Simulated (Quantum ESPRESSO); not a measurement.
# A series of single points on GaSb

System: GaSb (F-43m, 2 atoms in the cell).
Method: Kohn-Sham DFT of a periodic cell, r2SCAN, SG15 PBE 1.2, no spin polarisation (Quantum ESPRESSO 7.5).

The 7 runs differ only in the geometry, by an even scaling of the cell at fixed fractional positions. The structure derives from an entry of the Crystallography Open Database.

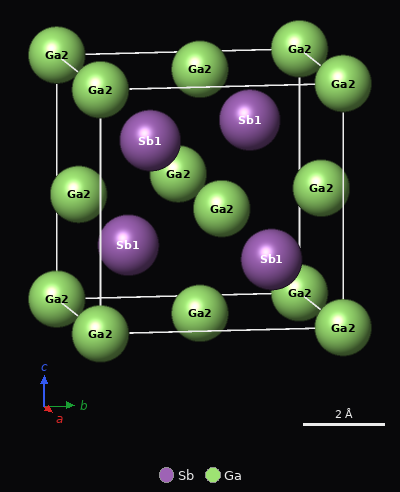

Figure 1. The structure of run 4 (spheres-only view of the cell 4 times as large as that of the calculation, set on its symmetry axes, seen slightly off an axis; atoms are numbered from 1 in the order of the input). An atom can appear more than once, as a periodic image.

**Input of run 4**
```
&CONTROL
  calculation = 'scf'
  prefix = 'pwscf'
  outdir = './tmp'
  pseudo_dir = './pseudo'
  tstress = .true.
  disk_io = 'nowf'
/
&SYSTEM
  ibrav = 0
  nat = 2
  ntyp = 2
  ecutwfc = 88
  nbnd = 21
  input_dft = 'r2scan'
  occupations = 'smearing'
  smearing = 'fd'
  degauss = 0.00367493
  nosym = .true.
  nr1 = 60
  nr2 = 60
  nr3 = 60
/
&ELECTRONS
  conv_thr = 1d-08
  electron_maxstep = 120
  mixing_beta = 0.5
/
ATOMIC_SPECIES
Sb   121.7600 Sb_ONCV_PBE-1.2.upf
Ga    69.7230 Ga_ONCV_PBE-1.2.upf
CELL_PARAMETERS angstrom
   0.0000000000    3.0590000000    3.0590000000
   3.0590000000    0.0000000000    3.0590000000
   3.0590000000    3.0590000000    0.0000000000
ATOMIC_POSITIONS crystal
Sb     0.7500000000    0.7500000000    0.7500000000
Ga     0.0000000000    0.0000000000    0.0000000000
K_POINTS automatic
4 4 4 0 0 0
```

Command:
```bash
OMP_NUM_THREADS=1 mpirun -n 4 pw.x -nk 2 -in pw.in > pw.out
```

Run 2 differs from it as follows:
```diff
-   0.0000000000    3.0590000000    3.0590000000
-   3.0590000000    0.0000000000    3.0590000000
-   3.0590000000    3.0590000000    0.0000000000
+   0.0000000000    3.0176570942    3.0176570942
+   3.0176570942    0.0000000000    3.0176570942
+   3.0176570942    3.0176570942    0.0000000000
```

**Results, with one run withheld**

```csv
run,volume per atom (Å³),"free energy per atom, from the lowest run given (meV)",pressure (GPa),gap on the mesh (eV)
1,26.907,7.57,2.29,0.45
2,27.480,?,?,?
3,28.052,0.00,−0.04,0.14
4,28.625,1.49,−0.82,0.00
5,29.197,5.81,−1.66,0.00
6,29.770,13.19,−2.50,0.00
7,30.342,23.43,−3.26,0.00
```

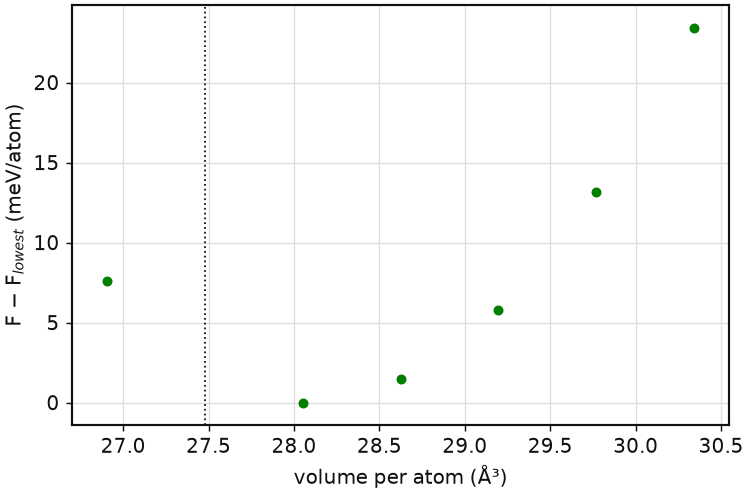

Figure 2. Free energy per atom of the runs given; the dotted line marks run 2.

Fit the runs given and predict run 2.

A cubic polynomial in V^(−2/3) (the Birch–Murnaghan form), fitted to the 6 runs given, misses them by at most 0.10 meV per atom. With x = V^(−2/3) − 0.10649 Å⁻², it reads F = 2.2663 − 2644.7 x + 8.0337e+05 x² − 7.8795e+06 x³ (meV per atom). At run 2 it gives 2.06 meV per atom, and the run itself gives 1.69. The slope of the fit gives a pressure −dF/dV of 1.04 GPa there, and the run prints 0.99 GPa. The fit has its minimum at 28.106 Å³ per atom, where V d²F/dV² gives 45.3 GPa: the bulk modulus at this level, since symmetry fixes the shape and the positions. The gap on the mesh lies between 0.00 eV (run 4) and 0.45 eV (run 1); run 2 has 0.29 eV. These are gaps of this functional on this mesh, which can miss the band edges; they aren't the measured gap.

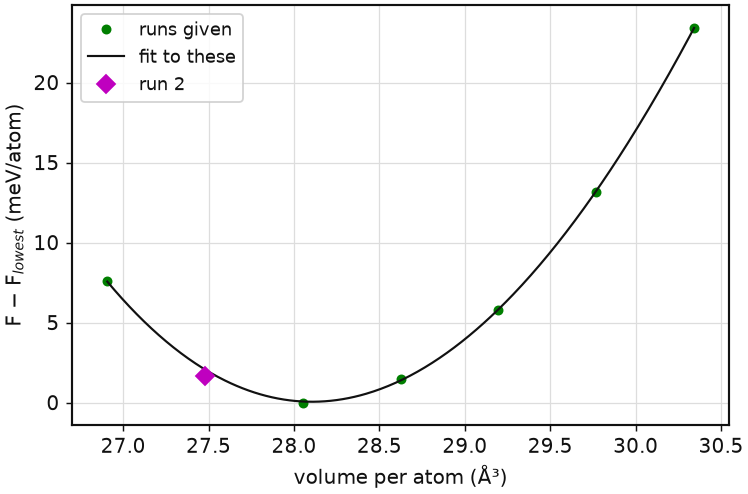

Figure 3. The fit and the withheld run.

**Some lines of the output (run 2)**
```
[...]
     total energy              =    -270.28549049 Ry
     total energy              =    -270.49233446 Ry
     total energy              =    -270.50383272 Ry
     total energy              =    -270.50449342 Ry
     total energy              =    -270.50459958 Ry
     total energy              =    -270.50461133 Ry
     total energy              =    -270.50461293 Ry
     total energy              =    -270.50461308 Ry
     total energy              =    -270.50461310 Ry
     the Fermi energy is     9.7650 ev
!    total energy              =    -270.50461310 Ry
     The total energy is F=E-TS. E is the sum of the following terms:
     Computing stress (Cartesian axis) and pressure
          total   stress  (Ry/bohr**3)                   (kbar)     P=        9.91
```

Notes: Further notes kept with the run: potentials made for another functional. Notes on the run: negative rho. Points of doubt noted for this run: coarse mesh; potentials made for another functional.

Run times: 7 timed runs behind this (r2SCAN single point; inputs of 2 atoms) took 92 s to 1.7 min of wall time each (median 97 s), on 4 MPI ranks of Arm Neoverse V2. The hosts were shared with other jobs, which can slow a run.
